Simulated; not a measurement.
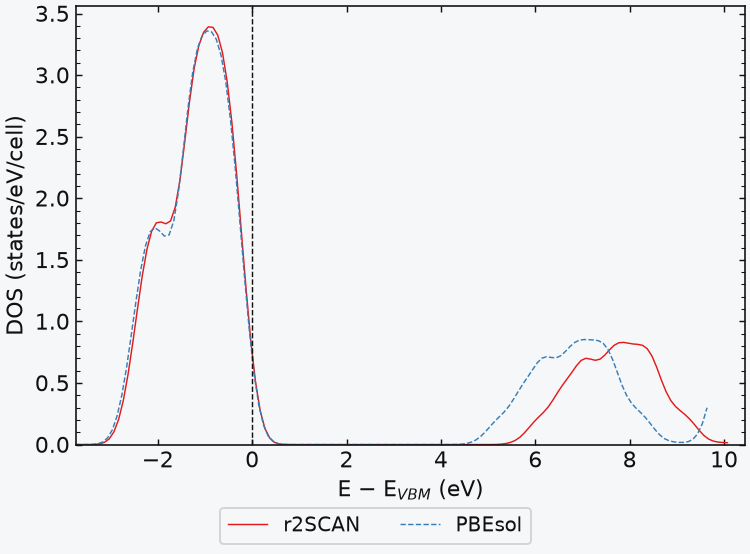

Total densities of states of antifluorite-type Li2O, space group Fm-3m (No. 225), 3 atoms in the primitive cell (cubic a = 4.654 Å), by two methods on the same cell. The DOS curves are built from the levels of the k mesh with Gaussians 0.55 eV wide, which also blur the band edges; ripples of that width can come from the mesh. Each is counted from its own valence-band top.

Question: How do the methods compare?

Answer: r2SCAN gives a gap of 5.65 eV and PBEsol gives a gap of 4.79 eV.

Settings. r2SCAN: built-in PAW, no spin polarisation, no spin-orbit coupling, 10×10×10 k mesh, 500 eV cutoff, Fermi-Dirac smearing of 0.05 eV. PBEsol: built-in PAW, no spin polarisation, no spin-orbit coupling, 10×10×10 k mesh, 420 eV cutoff, Fermi-Dirac smearing of 0.05 eV.

Gaps are the smallest over all k points computed. The cell is at −4 GPa in PBEsol and −4 GPa in r2SCAN. The PAW data sets were made with another functional. LDA, GGA and most meta-GGA functionals understate gaps. The cell comes from a database of computed structures, and whether it is the stable form of this composition wasn't checked.

Wall time of the runs with 3 atoms in the input: PBEsol band structure, 1.3 s; r2SCAN band structure, 2.7 s. They ran on 2 threads of Arm Neoverse V1. This isn't a like-for-like benchmark. The hosts were shared, so the times are rough. The program was a development build.
